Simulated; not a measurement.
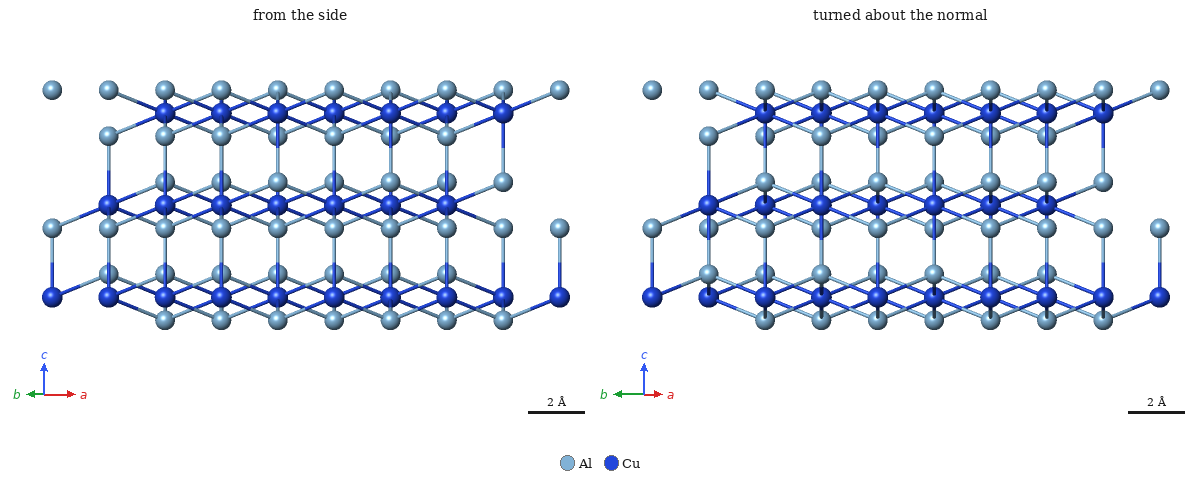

A ball-and-stick picture of a periodic slab, seen from the side and turned about the normal. The surface normal points up in side views; the vacuum is left out. 3×3 cells are drawn in the plane, with atoms at the edges repeated.

The cell holds 6 Al, 3 Cu.

Name the terminations.

Answer. The top face ends in Al, the bottom face in Al. The two faces are alike.

Give the thickness from the bottom atom to the top atom.

Answer. About 8 Å from the lowest to the highest atom.

What is the stacking of atomic planes, top to bottom?

Answer. Nine planes: Al / Cu / Al / Al / Cu / Al / Al / Cu / Al.

Origin of the cell: a structure listed in the Materials Project. The crystal was then opened or pressed together across a cut. A calculation with the program used it as input.

Cost: the PBEsol single point behind this (9 atoms in its input) took 55 s of wall time on 2 threads of Intel Xeon Platinum 8488C (Sapphire Rapids), with a peak memory of 1.7 GiB. The host was shared, and the program was a development build.
